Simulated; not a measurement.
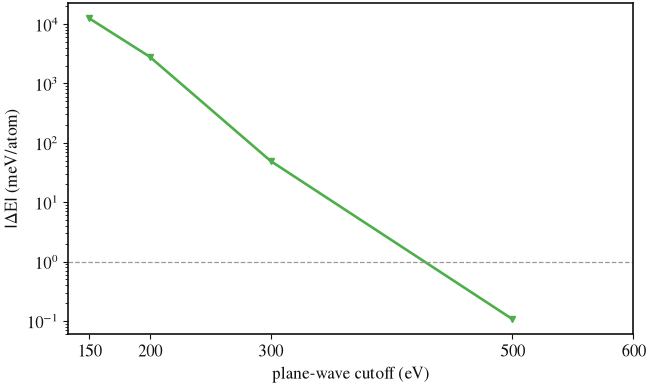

Scan of the plane-wave cutoff (density cutoff scaled with it).
LaAs (Fm-3m, 2 atoms in the cell); DFT, PBE, PAW with the program's default frozen-core files, scalar-relativistic; 12×12×12 k-mesh, Fermi–Dirac smearing of 0.05 eV.
ΔE is the free energy less its value at the largest setting, 600 eV.
Dashed lines or grey bands mark the tolerance: 1 meV/atom.

**What is enough for the free energy to 1 meV/atom?**

The free energy is within 1 meV/atom of the largest setting's value from 500 eV on. It is off by 12000 meV/atom at 150 eV, 2800 meV/atom at 200 eV and 49 meV/atom at 300 eV (always above it). The smaller bases give higher energies, which fall towards the limit as the basis grows.

Run times: 5 timed runs behind this (inputs of 2 atoms) took 1.8 to 3.5 s of wall time each (median 2.3 s), on one thread of AMD EPYC 9R45 (Zen 5). The hosts were shared with other jobs. The program was a development build.
